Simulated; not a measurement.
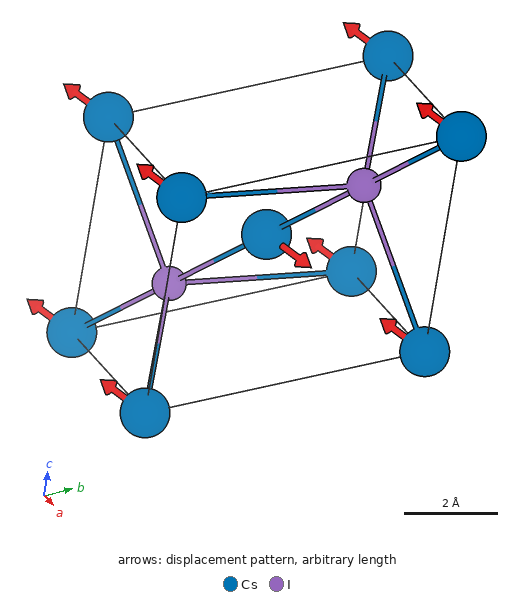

The lowest mode of solid CsI, space group Pm-3m (No. 221), at the zone centre of a doubled cell. Displacements are drawn as red arrows; their common scale and sign are arbitrary. Style: ball-and-stick. Shown: the cell of the calculation, slightly off an axis.

Theory: DFT PBE, scalar-relativistic, plane waves, PAW.

The input:
```yaml
crystal:
  lattice:
    - [-4.6660147546, 0.0, -4.6660147546]
    - [0.0, -4.6660147546, -4.6660147546]
    - [-4.6660147546, -4.6660147546, 0.0]
  atoms:
    - { symbol: Cs, position: [0.5, 0.5, 0.5] }
    - { symbol: Cs, position: [0.0, 0.0, 0.0] }
    - { symbol: I, position: [0.25, 0.25, 0.25] }
    - { symbol: I, position: [0.75, 0.75, 0.75] }
basis:
  ecutwfc: 420
kpoints:
  mp_grid: { grid: [4, 4, 4] }
hamiltonian:
  xc: pbe
scf:
  occupations: { method: gaussian, width: 0.05 }
output:
  eigenvalues: true
phonons:
  method: fd
  supercell: [1, 1, 1]
  amplitude: 0.02
  eigenvectors: true
  dielectric: false
```

Run as
```bash
dft run input.yaml --threads 2 --pin off --max-ram 5120MiB --backend cpu --events-out ev --progress --plain --runs-dir out
```

Frequencies are those without the non-analytic (LO–TO) term.

### Is this crystal at a minimum with respect to the drawn distortion?

Yes: this softest mode has a real frequency, and so have all others here. That speaks for this wave vector alone: the rest of the zone isn't judged here. This is a triply degenerate mode (one member of the set is drawn) at 46 cm⁻¹, the lowest level (the three translations aside). The I atoms stay at rest; all motion is along [1 1 −1] of the drawn cell; atoms of one kind move against one another, with no net shift of their sublattice. It changes sign from one half of the doubled cell to the other: it belongs to the zone boundary, q = (1/2, 1/2, 1/2) in the reciprocal vectors of the undoubled cell.

The PBE phonon run behind this took 6.7 s (wall time) on 2 threads of Arm Neoverse V2, with a peak memory of 0.48 GiB. The host was shared, so the time is rough. The program was a development build.
